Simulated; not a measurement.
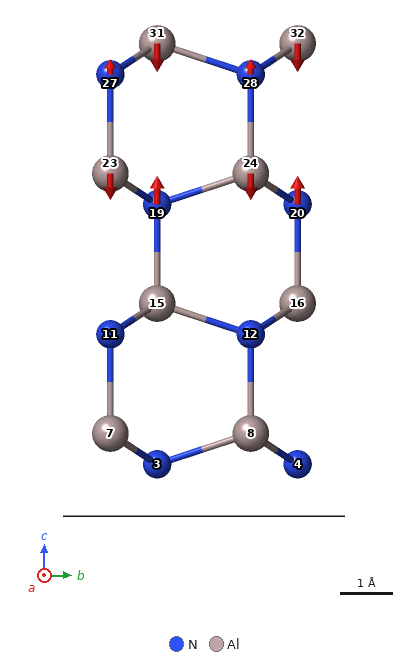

A constrained relaxation of a slab of composition AlN (cut from the P6_3mc phase). The starting structure is drawn; red arrows show the displacements, 10 times their true length.

The picture is a ball-and-stick view of the cell of the calculation, outlined in the plane, without the vacuum, seen along the a axis.

Case: clean slab, lower half held. The slab is the (0 0 1) face of AlN. 16 atoms are held fixed.

The calculation used an electronic-structure code, DFT PBE, scalar-relativistic, plane waves, PAW.

Input file:
```yaml
crystal:
  lattice:
    - [6.2604791255, 0.0, 0.0]
    - [-3.1302395627, 5.4217339625, 0.0]
    - [0.0, 0.0, 25.1213864809]
  atoms:
    - { symbol: "N", position: [0.1666666667, 0.3333333333, 0.3383571208] }
    - { symbol: "N", position: [0.1666666667, 0.8333333333, 0.3383571208] }
    - { symbol: "N", position: [0.6666666667, 0.3333333333, 0.3383571208] }
    - { symbol: "N", position: [0.6666666667, 0.8333333333, 0.3383571208] }
    - { symbol: Al, position: [0.3333333333, 0.1666666667, 0.3620189119] }
    - { symbol: Al, position: [0.3333333333, 0.6666666667, 0.3620189119] }
    - { symbol: Al, position: [0.8333333333, 0.1666666667, 0.3620189119] }
    - { symbol: Al, position: [0.8333333333, 0.6666666667, 0.3620189119] }
    - { symbol: "N", position: [0.3333333333, 0.1666666667, 0.4382317766] }
    - { symbol: "N", position: [0.3333333333, 0.6666666667, 0.4382317766] }
    - { symbol: "N", position: [0.8333333333, 0.1666666667, 0.4382317766] }
    - { symbol: "N", position: [0.8333333333, 0.6666666667, 0.4382317766] }
    - { symbol: Al, position: [0.1666666667, 0.3333333333, 0.4618935677] }
    - { symbol: Al, position: [0.1666666667, 0.8333333333, 0.4618935677] }
    - { symbol: Al, position: [0.6666666667, 0.3333333333, 0.4618935677] }
    - { symbol: Al, position: [0.6666666667, 0.8333333333, 0.4618935677] }
    - { symbol: "N", position: [0.1666666667, 0.3333333333, 0.5381064323] }
    - { symbol: "N", position: [0.1666666667, 0.8333333333, 0.5381064323] }
    - { symbol: "N", position: [0.6666666667, 0.3333333333, 0.5381064323] }
    - { symbol: "N", position: [0.6666666667, 0.8333333333, 0.5381064323] }
    - { symbol: Al, position: [0.3333333333, 0.1666666667, 0.5617682234] }
    - { symbol: Al, position: [0.3333333333, 0.6666666667, 0.5617682234] }
    - { symbol: Al, position: [0.8333333333, 0.1666666667, 0.5617682234] }
    - { symbol: Al, position: [0.8333333333, 0.6666666667, 0.5617682234] }
    - { symbol: "N", position: [0.3333333333, 0.1666666667, 0.6379810881] }
    - { symbol: "N", position: [0.3333333333, 0.6666666667, 0.6379810881] }
    - { symbol: "N", position: [0.8333333333, 0.1666666667, 0.6379810881] }
    - { symbol: "N", position: [0.8333333333, 0.6666666667, 0.6379810881] }
    - { symbol: Al, position: [0.1666666667, 0.3333333333, 0.6616428792] }
    - { symbol: Al, position: [0.1666666667, 0.8333333333, 0.6616428792] }
    - { symbol: Al, position: [0.6666666667, 0.3333333333, 0.6616428792] }
    - { symbol: Al, position: [0.6666666667, 0.8333333333, 0.6616428792] }
basis:
  ecutwfc: 420
kpoints:
  mp_grid: { grid: [6, 6, 1] }
hamiltonian:
  xc: pbe
scf:
  occupations: { method: gaussian, width: 0.05 }
output:
  forces: true
  eigenvalues: true
relax:
  adjacent_minimum: "off"
  f_tol: 0.03
  max_steps: 70
  constraints: [{ sites: [0, 1, 2, 3, 4, 5, 6, 7, 8, 9, 10, 11, 12, 13, 14, 15] }]
efield:
  axis: 3
  dipole_correction: true
  ramp_width: 0.04
```

Command:
```bash
dft run input.yaml --threads 4 --pin off --max-ram 10240MiB --backend cpu --events-out ev --progress --plain --runs-dir out
```

> What did the optimiser do to the structure, and how much energy did it gain?

The largest moves, 0.055 Å, are those of 8 atoms (N17, N18, N19, N20 and others). Al29 goes along the normal (−c). Largest moves by element: Al 0.055 Å, N 0.055 Å. The cell doesn't change. Near-neighbour distances that change, for instance: Al21–N25 1.915 → 1.995 Å, Al13–N17 1.915 → 1.970 Å, N17–Al21 1.902 → 1.872 Å, N25–Al29 1.902 → 1.878 Å. Bond angles that change, for instance: N18–Al24–N28 108.2° → 105.1°, Al15–N19–Al21 108.2° → 105.1°, Al23–N27–Al29 108.2° → 105.7°. After 3 geometry steps the energy has fallen by 0.310 eV per cell of the calculation. Largest force component left free by the constraints: 1.3 eV/Å at the start, 0.029 eV/Å at the end.

A run of the PBE relaxation behind this (32 atoms in its input) took 88 s on 4 threads of Arm Neoverse V1, with a peak memory of 2 GiB. The host was shared, and the program was a development build.
